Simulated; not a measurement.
## A series of single points on LaTe

System: LaTe (Pm-3m, 2 atoms in the cell).
Method: Kohn-Sham DFT of a periodic cell, PBE, built-in PAW, no spin polarisation.

The 5 runs differ only in the geometry, by an even scaling of the cell at fixed fractional positions. The structure derives from a Materials Project entry.

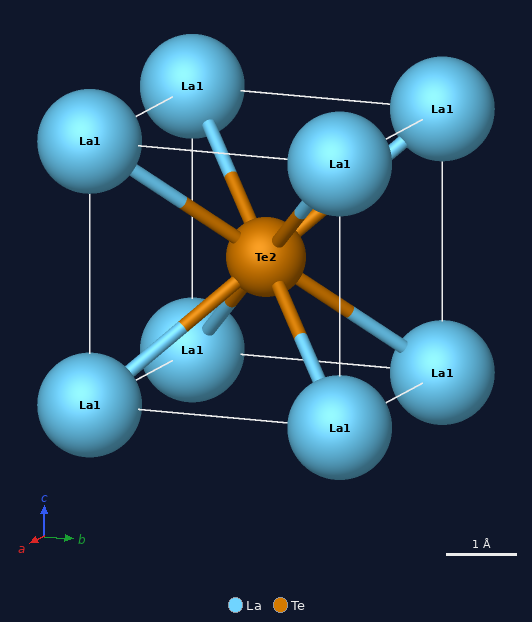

Figure 1. The structure of run 3 (ball-and-stick view of the cell of the calculation, seen slightly off an axis; atoms are numbered from 1 in the order of the input).

**Input of run 3**
```yaml
crystal:
  lattice:
    - [3.9096744792, 0.0, 0.0]
    - [0.0, 3.9096744792, 0.0]
    - [0.0, 0.0, 3.9096744792]
  atoms:
    - { symbol: La, position: [0.0, 0.0, 0.0] }
    - { symbol: Te, position: [0.5, 0.5, 0.5] }
hamiltonian:
  xc: pbe
  pseudopotentials: { kind: paw }
kpoints:
  mp_grid: { grid: [7, 7, 7] }
scf:
  occupations: { method: fermi_dirac, width: 0.05 }
output:
  forces: true
  stress: true
  eigenvalues: true
```

Command:
```bash
dft run input.yaml --threads 2 --pin off --max-ram 5120MiB --backend cpu --events-out ev --progress --plain --runs-dir out
```

Lattice vectors (Å) and fractional positions of run 3:
```
   3.909674    0.000000    0.000000
   0.000000    3.909674    0.000000
   0.000000    0.000000    3.909674
La  0.000000  0.000000  0.000000
Te  0.500000  0.500000  0.500000
```

Run 4 differs from it as follows:
```diff
-    - [3.9096744792, 0.0, 0.0]
-    - [0.0, 3.9096744792, 0.0]
-    - [0.0, 0.0, 3.9096744792]
+    - [3.9878886241, 0.0, 0.0]
+    - [0.0, 3.9878886241, 0.0]
+    - [0.0, 0.0, 3.9878886241]
```

**Results, with one run withheld**

| run | volume per atom (Å³) | free energy per atom, from the lowest run given (meV) | pressure (GPa) |
| --- | --- | --- | --- |
| 1 | 28.661 | 21.24 | 4.28 |
| 2 | 29.271 | 7.88 | 2.76 |
| 3 | 29.881 | 0.00 | 1.40 |
| 4 | 31.710 | ? | ? |
| 5 | 32.320 | 13.07 | −2.82 |

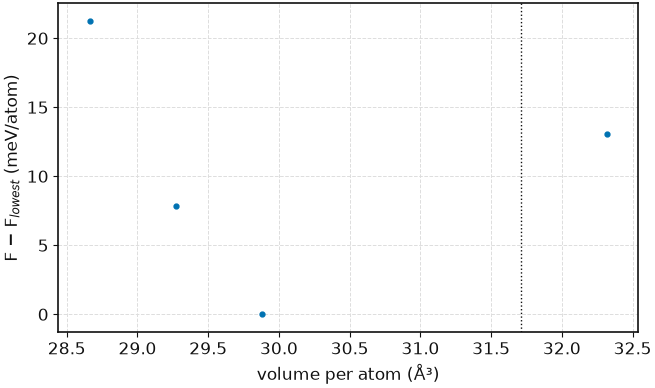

Figure 2. Free energy per atom of the runs given; the dotted line marks run 4.

What should run 4 give?

A quadratic polynomial in V^(−2/3) (the Birch–Murnaghan form), fitted to the 4 runs given, misses them by at most 0.01 meV per atom. With x = V^(−2/3) − 0.10362 Å⁻², it reads F = −0.81671 + 3251.7 x + 1.1839e+06 x² (meV per atom). At run 4 it gives 3.94 meV per atom, and the run itself gives 4.01. The slope of the fit gives a pressure −dF/dV of −1.93 GPa there, and the run prints −1.93 GPa. The fit has its minimum at 30.586 Å³ per atom, where V d²F/dV² gives 57.6 GPa: the bulk modulus at this level, since symmetry fixes the shape and the positions.

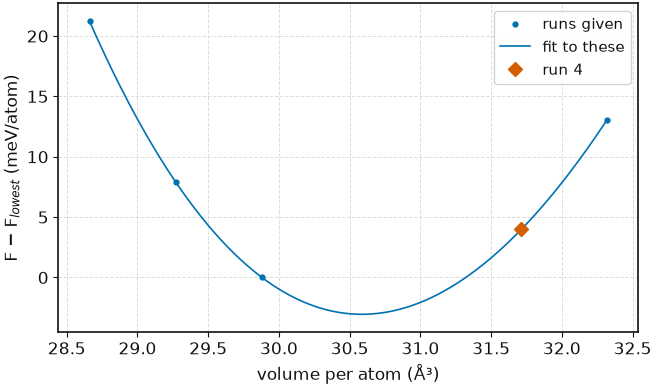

Figure 3. The fit and the withheld run.

**Output, shortened to warnings, some set-up lines, iterations and results (run 4)**
```
Basis set: ecut = 420 eV, 1237 PW (Γ), exchange–correlation on 54×54×54 points (8 copies of the dense FFT grid, shifted against one another)
Symmetry: 48 space group operations
k-points: 20 of 343
Initial density: superposition of atomic densities (neutral atoms: chi_scale 0, normalization atom), corrected by the library's trained network
[...]
SCF iter   1: F=—  HF=-13232.962454 eV  |F-HF|=—  |Δ(HF+E_count)|=         —  Δρ=3.09e-3  dr2=1.43e-2  ethr=1.77e-3  ⟨swp⟩=5.8  Hψ=1656  notcnv=0
SCF iter   2: F=—  HF=-13232.960270 eV  |F-HF|=—  |Δ(HF+E_count)|=   2.18e-3  Δρ=1.70e-3  dr2=3.77e-3  ethr=5.29e-5  ⟨swp⟩=2.8  Hψ=844  notcnv=0
SCF iter   3: F=—  HF=-13232.960118 eV  |F-HF|=—  |Δ(HF+E_count)|=   1.51e-4  Δρ=6.08e-4  dr2=3.68e-4  ethr=1.40e-5  ⟨swp⟩=2.0  Hψ=485  notcnv=0
SCF iter   4: F=—  HF=-13232.960106 eV  |F-HF|=—  |Δ(HF+E_count)|=   1.25e-5  Δρ=2.22e-4  dr2=3.07e-5  ethr=1.36e-6  ⟨swp⟩=2.0  Hψ=463  notcnv=0
SCF iter   5: F=—  HF=-13232.960190 eV  |F-HF|=—  |Δ(HF+E_count)|=   8.47e-5  Δρ=5.82e-5  dr2=2.52e-6  ethr=1.14e-7  ⟨swp⟩=2.0  Hψ=490  notcnv=0
SCF iter   6: F=-13232.960191 eV  HF=-13232.960191 eV  |F-HF|=7.20e-9  |Δ(HF+E_count)|=   5.63e-7  Δρ=7.33e-6  dr2=3.09e-8  ethr=3.70e-10  ⟨swp⟩=5.0  Hψ=1999  notcnv=0
SCF 1 converged in 6 iterations: F = -13232.960191 eV  dr2 = 3.09e-8
SCF converged after 6 iterations
Free energy (F): -13232.960191 eV
Harris-Foulkes:  -13232.960191 eV  (|F-HF|=7.20e-9)
Internal energy: -13232.937817 eV  (E = F + TS)
E sigma→0 (E₀):  -13232.949004 eV
Entropy (-TS):   -0.022373 eV (-11.187 meV/atom)
Fermi energy:    12.021817 eV
--- Per-component energies (eV) ---
  E_band       = -256.109183
  E_kinetic    = 372.735911
  E_local      = -1496.435762  (includes V_loc(G=0)·N_el)
  E_nonlocal   = -214.493446
  E_hartree    = 889.633852
  E_xc         = -264.024478
  E_vxc        = -252.363055  (∫ρ·V_xc dr)
  E_paw        = -10079.526455  (= ΣΔE_a)
  E_vpaw       = -444.821924  (= ΣTr[D̂ρ^β])
  E_aug_tail   = -0.000208  (compensation charges beyond the density's cutoff)
  E_ewald      = -2440.827233
  E_smearing   = -0.022373  (= −TS)
  E_closure    = -0.000000  (closes the sum)
  Σ components = -13232.960191   (vs F -13232.960191, Δ=0.00e0)
--- Forces (eV/Å), atoms counted from 1 ---
  atom   1  La    -0.00000000     0.00000000     0.00000000
  atom   2  Te    -0.00000000    -0.00000000     0.00000000
  max |Σ_I F_I| component: 4.17e-30 eV/Å
--- Stress (GPa, compression-positive) ---
       -1.925219       0.000000       0.000000
       -0.000000      -1.925219       0.000000
        0.000000       0.000000      -1.925219
  P = ⅓ Tr σ = -1.9252 GPa (-19.252 kbar)
```

Time and hardware: 5 timed runs behind this (PBE single point; inputs of 2 atoms) took 1.2 to 1.5 s of wall time each (median 1.4 s), on 2 threads of Intel Xeon at 2.7 GHz. The hosts were shared, so the times are rough. The program was a development build.
